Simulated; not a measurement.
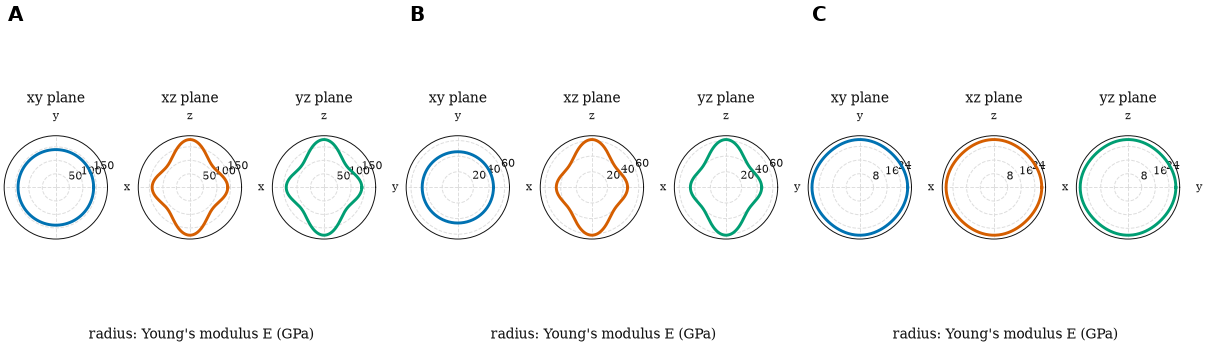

Each panel shows the Young's modulus as a function of direction in the xy, xz and yz planes for one of these solids: AgI, Fm-3m (No. 225), 29.3 Å³/atom; CdS, P6_3mc (No. 186), 25.1 Å³/atom; GaP, P6_3mc (No. 186), 20.2 Å³/atom.

Calculation: plane-wave DFT, no spin polarisation; elastic constants in Voigt order on the axes of the given cell. Level: PBE.

Question: Match the panels to the solids.

Answer: A is GaP (E along x, y, z: 140, 140, 177 GPa); B is CdS (E along x, y, z: 45.7, 45.7, 61.3 GPa); C is AgI (E along x, y, z: 28, 28, 28 GPa).

Timing: 3 timed runs behind this (PBE elastic-constant) needed 17 s to 2.4 min of wall time each, on 1 to 2 threads of AMD EPYC 9B14 (Zen 4) or Arm Neoverse V1. Shared hosts; development build.
